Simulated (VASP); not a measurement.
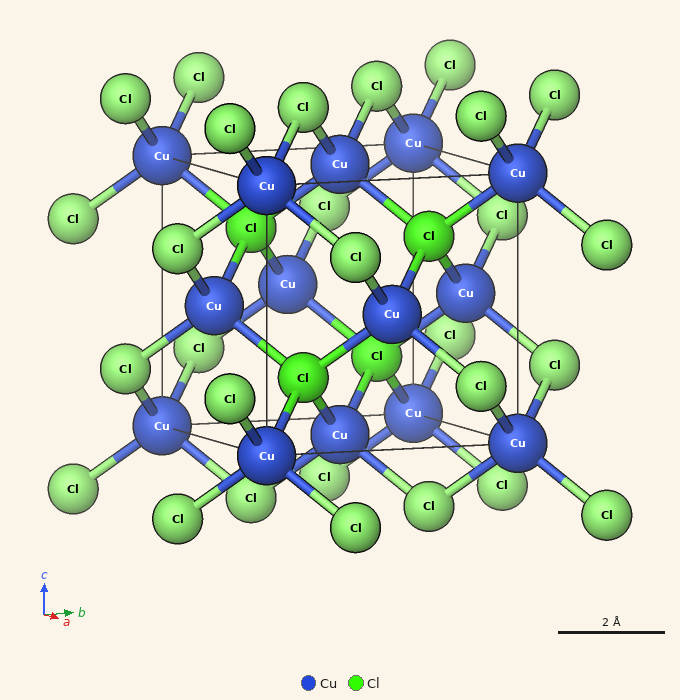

**Figure 1.** The input geometry (ball-and-stick view of the cell 4 times as large as that of the calculation, set on its symmetry axes, seen slightly off an axis; neighbours outside the cell are drawn fainter). Near neighbours in the crystal (not all of them lie inside the picture): Cu has 4 Cl at 2.23 Å; Cl has 4 Cu at 2.23 Å.

# Born-charge calculation of CuCl (part 1 of 2)

- system: CuCl (F-43m, 2 atoms in the cell)
- method: Kohn-Sham DFT of a periodic cell, PBE, VASP PAW PBE potentials, recommended, no spin polarisation (VASP 6.6.1)

The structure derives from an entry of the Crystallography Open Database.

**INCAR**
```
SYSTEM = CuCl
  PREC = Accurate
  ENCUT = 250
  EDIFF = 1E-8
  ISMEAR = 0
  SIGMA = 0.02
  LREAL = .False.
  LASPH = .True.
  NELM = 100
  ALGO = Normal
  ISIF = 2
  LWAVE = .False.
  LCHARG = .False.
  GGA = PE
  LEPSILON = .True.
  IBRION = 8
  NSW = 1
```

**KPOINTS**
```
regular mesh
0
Gamma
  10 10 10
  0 0 0
```

**POSCAR**
```
CuCl                                    
1.0
   -0.0000000000      2.5770135595      2.5770135595
    2.5770135595      0.0000000000      2.5770135595
    2.5770135595      2.5770135595      0.0000000000
  Cu              Cl            
     1     1
Direct
     0.0000000000000000    0.0000000000000000    0.0000000000000000
     0.2500000000000000    0.2500000000000000    0.2500000000000000
```

Command:
```bash
cat potpaw_PBE.64/Cu/POTCAR potpaw_PBE.64/Cl/POTCAR > POTCAR
mpirun -np 1 vasp_std > vasp.out
```

**OSZICAR**
```
N       E                     dE             d eps       ncg     rms          rms(c)
DAV:   1     0.904082386378E+02    0.90408E+02   -0.60106E+03  1230   0.968E+02
DAV:   2    -0.956185724072E+00   -0.91364E+02   -0.85911E+02  1277   0.234E+02
DAV:   3    -0.622180150185E+01   -0.52656E+01   -0.52159E+01  1592   0.646E+01
DAV:   4    -0.633893541809E+01   -0.11713E+00   -0.11708E+00  1343   0.101E+01
DAV:   5    -0.634330903565E+01   -0.43736E-02   -0.43734E-02  1654   0.197E+00    0.725E+00
DAV:   6    -0.616465246330E+01    0.17866E+00   -0.29642E+00  1227   0.427E+01    0.445E+00
DAV:   7    -0.605326737280E+01    0.11139E+00   -0.76551E-01  1222   0.224E+01    0.278E+00
DAV:   8    -0.605242492493E+01    0.84245E-03   -0.19903E-02  1587   0.131E+00    0.815E-01
DAV:   9    -0.605130915700E+01    0.11158E-02   -0.78907E-03  1452   0.232E+00    0.502E-02
DAV:  10    -0.605139060727E+01   -0.81450E-04   -0.60746E-04  1769   0.387E-01    0.352E-02
[... 139 further cycles ...]
RMM:   6    -0.188131112765E+00   -0.14588E-04   -0.27378E-06  7633   0.141E-02    0.282E-03
RMM:   7    -0.188126196874E+00    0.49159E-05   -0.15417E-07  7768   0.324E-03    0.160E-03
RMM:   8    -0.188128557556E+00   -0.23607E-05   -0.66704E-08  6998   0.123E-03    0.467E-04
RMM:   9    -0.188130872413E+00   -0.23149E-05   -0.30620E-08  6867   0.733E-04    0.111E-04
RMM:  10    -0.188131072703E+00   -0.20029E-06   -0.86969E-09  7967   0.239E-04    0.524E-05
RMM:  11    -0.188130340982E+00    0.73172E-06    0.21905E-09  7345   0.119E-04    0.274E-05
RMM:  12    -0.188130678297E+00   -0.33732E-06   -0.35928E-09  7044   0.544E-05    0.513E-06
RMM:  13    -0.188130706735E+00   -0.28437E-07   -0.57671E-10  7996   0.186E-05    0.142E-06
RMM:  14    -0.188130689541E+00    0.17194E-07    0.21204E-11  8146   0.616E-06    0.478E-07
RMM:  15    -0.188130696106E+00   -0.65655E-08   -0.89583E-11  6962   0.268E-06    0.465E-07
 Linear response finished
```

**Parts of OUTCAR**
```
SYSTEM = CuCl
   PREC = Accurate
   ENCUT = 250
   EDIFF = 1E-8
   ISMEAR = 0
   LREAL = .False.
   LASPH = .True.
   NELM = 100
   ISIF = 2
   GGA = PE
   LEPSILON = .True.
   IBRION = 8
   NSW = 1

 ion  position               nearest neighbor table
   1  0.000  0.000  0.000-   2 2.23   2 2.23   2 2.23   2 2.23
   2  0.250  0.250  0.250-   1 2.23   1 2.23   1 2.23   1 2.23

  LATTYP: Found a face centered cubic cell.
 ALAT       =     5.1540271190

  Lattice vectors:

 A1 = (   0.0000000000,   2.5770135595,   2.5770135595)
 A2 = (   2.5770135595,   0.0000000000,   2.5770135595)
 A3 = (   2.5770135595,   2.5770135595,   0.0000000000)

Analysis of symmetry for initial positions (statically):
=====================================================================
 Subroutine PRICEL returns:
 Original cell was already a primitive cell.

 Routine SETGRP: Setting up the symmetry group for a
 face centered cubic supercell.

 Subroutine GETGRP returns: Found 24 space group operations
 (whereof 24 operations were pure point group operations)
 out of a pool of 48 trial point group operations.

The static configuration has the point symmetry T_d .

Analysis of symmetry for dynamics (positions and initial velocities):
=====================================================================
 Subroutine PRICEL returns:
 Original cell was already a primitive cell.

 Routine SETGRP: Setting up the symmetry group for a
 face centered cubic supercell.

 Subroutine GETGRP returns: Found 24 space group operations
 (whereof 24 operations were pure point group operations)
 out of a pool of 48 trial point group operations.

The dynamic configuration has the point symmetry T_d .

 Subroutine INISYM returns: Found 24 space group operations
 (whereof 24 operations are pure point group operations),
 and found     1 'primitive' translations

----------------------------------------------------------------------------------------

                                     Primitive cell

  volume of cell :      34.2279

  direct lattice vectors                    reciprocal lattice vectors
     0.000000000  2.577013560  2.577013560    -0.194023038  0.194023038  0.194023038
     2.577013560  0.000000000  2.577013560     0.194023038 -0.194023038  0.194023038
     2.577013560  2.577013560  0.000000000     0.194023038  0.194023038 -0.194023038

  length of vectors
     3.644447526  3.644447526  3.644447526     0.336057760  0.336057760  0.336057760

  position of ions in fractional coordinates (direct lattice)
     0.000000000  0.000000000  0.000000000
     0.250000000  0.250000000  0.250000000

  ion indices of the primitive-cell ions
   primitive index   ion index
                 1           1
                 2           2

----------------------------------------------------------------------------------------

 KPOINTS: regular mesh

Automatic generation of k-mesh.
 Grid dimensions read from file:
 generate k-points for:   10   10   10

 Generating k-lattice:

  Cartesian coordinates                     Fractional coordinates (reciprocal lattice)
    -0.019402304  0.019402304  0.019402304     0.100000000  0.000000000  0.000000000
     0.019402304 -0.019402304  0.019402304     0.000000000  0.100000000  0.000000000
     0.019402304  0.019402304 -0.019402304     0.000000000  0.000000000  0.100000000

  Length of vectors
     0.033605776  0.033605776  0.033605776

  Shift w.r.t. Gamma in fractional coordinates (k-lattice)
     0.000000000  0.000000000  0.000000000

 Subroutine IBZKPT returns following result:
 ===========================================

 Found     47 irreducible k-points:

 Following reciprocal coordinates:
            Coordinates               Weight
  0.000000  0.000000  0.000000      1.000000
  0.100000  0.000000  0.000000      8.000000
  0.200000  0.000000  0.000000      8.000000
  0.300000  0.000000  0.000000      8.000000
  0.400000  0.000000  0.000000      8.000000
  0.500000  0.000000  0.000000      4.000000
  0.100000  0.100000  0.000000      6.000000
  0.200000  0.100000  0.000000     24.000000
  0.300000  0.100000  0.000000     24.000000
  0.400000  0.100000  0.000000     24.000000
  0.500000  0.100000  0.000000     24.000000
 -0.400000  0.100000  0.000000     24.000000
 -0.300000  0.100000  0.000000     24.000000
 -0.200000  0.100000  0.000000     24.000000
 -0.100000  0.100000  0.000000     12.000000
  0.200000  0.200000  0.000000      6.000000
  0.300000  0.200000  0.000000     24.000000
  0.400000  0.200000  0.000000     24.000000
  0.500000  0.200000  0.000000     24.000000
 -0.400000  0.200000  0.000000     24.000000
 -0.300000  0.200000  0.000000     24.000000
 -0.200000  0.200000  0.000000     12.000000
  0.300000  0.300000  0.000000      6.000000
  0.400000  0.300000  0.000000     24.000000
 [... further k-points ...]
   k-points           NKPTS =     47   k-points in BZ     NKDIM =     47   number of bands    NBANDS=     13
   number of dos      NEDOS =    301   number of ions     NIONS =      2
   total plane-waves  NPLWV =   8000
   dimension x,y,z NGX =    20 NGY =   20 NGZ =   20
   dimension x,y,z NGXF=    40 NGYF=   40 NGZF=   40
   ions per type =               1   1
   NGX,Y,Z   is equivalent  to a cutoff of   9.12,  9.12,  9.12 a.u.
   NGXF,Y,Z  is equivalent  to a cutoff of  18.25, 18.25, 18.25 a.u.
 SYSTEM =  CuCl
   PREC   = accura    normal or accurate (medium, high low for compatibility)
   ISTART =      0    job   : 0-new  1-cont  2-samecut
   ICHARG =      2    charge: 1-file 2-atom 10-const
   ISPIN  =      1    spin polarized calculation?
   LNONCOLLINEAR =      F non collinear calculations
   LSORBIT =      F    spin-orbit coupling
   LASPH  =      T    aspherical Exc in radial PAW
   ENCUT  =  250.0 eV  18.37 Ry    4.29 a.u.   4.70  4.70  4.70*2*pi/ulx,y,z
   NELM   =    100;   NELMIN=  2; NELMDL= -5     # of ELM steps
   EDIFF  = 0.1E-07   stopping-criterion for ELM
   LREAL  =      F    real-space projection
   EDIFFG = 0.1E-06   stopping-criterion for IOM
   NSW    =      1    number of steps for IOM
   IBRION =      8    ionic relax: 0-MD 1-quasi-New 2-CG
   NFREE  =      0    steps in history (QN), initial steepest desc. (CG)
   ISIF   =      2    stress and relaxation
   ISYM   =      2    0-nonsym 1-usesym 2-fastsym
   POTIM  = 0.5000    time-step for ionic-motion
   TEBEG  =    0.0;   TEEND  =   0.0 temperature during run
   PSTRESS=    0.0 pullay stress
   NELECT =      18.0000    total number of electrons
   NUPDOWN=      -1.0000    fix difference up-down
   EMIN   =  10.00;   EMAX   =-10.00  energy-range for DOS
   EFERMI =   0.00;   METHOD = LEGACY
   ISMEAR =     0;   SIGMA  =   0.02  broadening in eV -4-tet -1-fermi 0-gaus
   EFERMI_NEDOS =   21; number of points for ismear=-14 and -15
   IALGO  =     38    algorithm
   IMIX   =      4    mixing-type and parameters
     AMIX     =   0.40;   BMIX     =  1.00
     AMIX_MAG =   1.60;   BMIX_MAG =  1.00
  volume/ion in A,a.u.               =      17.11       115.49
  Fermi-wavevector in a.u.,A,eV,Ry     =   1.321414  2.497111 23.757615  1.746135
  Thomas-Fermi vector in A             =   2.451170
   LORBIT       =      0    0 simple, 1 ext, 2 COOP (PROOUT), +10 PAW based schemes
   GGA     = PE    functional components
   LHFCALC =     F    Hartree Fock is set to
   AEXX    =    0.0000 exact exchange contribution
   IVDW    =     0    specifies the selected vdW correction
   LEPSILON=     T    determine dielectric tensor
   LRPA    =     F    only Hartree local field effects (RPA)
 non-spin polarized calculation
 Gauss-broadening in eV      SIGMA  =   0.02
  energy-cutoff  :      250.00
  volume of cell :       34.23
 maximum number of plane-waves:       331
   NGX =  9   NGY =  9   NGZ =  9

--------------------------------------- Ionic step        1  -------------------------------------------

 number of electron      17.9999927 magnetization

 E-fermi :   5.5182     XC(G=0): -10.1427     alpha+bet :-10.1316

 val. band max:        5.4107727647   @ k =   0.0000   0.0000   0.0000
 cond. band min:       6.3094683589   @ k =   0.0000   0.0000   0.0000
 fundamental gap:      0.8986955941
 Fermi energy:         5.5182448716

 k-point     1 :       0.0000    0.0000    0.0000
  band No.  band energies     occupation
      1     -12.4411      2.00000
      2      -0.2008      2.00000
      3      -0.2008      2.00000
      4      -0.2008      2.00000
      5       3.3898      2.00000
      6       3.3898      2.00000
      7       5.4108      2.00000
      8       5.4108      2.00000
      9       5.4108      2.00000
     10       6.3095      0.00000
     11      12.2122      0.00000
     12      12.2122      0.00000
     13      12.2122      0.00000

 k-point     2 :       0.1000    0.0000    0.0000
  band No.  band energies     occupation
      1     -12.3852      2.00000
      2      -0.4018      2.00000
      3      -0.1886      2.00000
      4      -0.1886      2.00000
      5       3.3974      2.00000
      6       3.3974      2.00000
      7       5.0761      2.00000
      8       5.3506      2.00000
      9       5.3506      2.00000
     10       6.8194      0.00000
     11      12.0107      0.00000
     12      12.3800      0.00000
     13      12.3800      0.00000

 k-point     3 :       0.2000    0.0000    0.0000
  band No.  band energies     occupation
      1     -12.2340      2.00000
      2      -0.9244      2.00000
      3      -0.1626      2.00000
      4      -0.1626      2.00000
      5       3.3907      2.00000
      6       3.3907      2.00000
      7       4.5465      2.00000
      8       5.1803      2.00000
      9       5.1803      2.00000
     10       7.6900      0.00000
     11      11.7215      0.00000
     12      12.7113      0.00000
     13      12.7114      0.00000
```

Time and hardware: the VASP run behind this (2 atoms in its input) took 2.5 min (wall time) on one MPI rank of Intel Xeon Platinum 8488C (Sapphire Rapids). The host was shared with other jobs, which can slow a run.
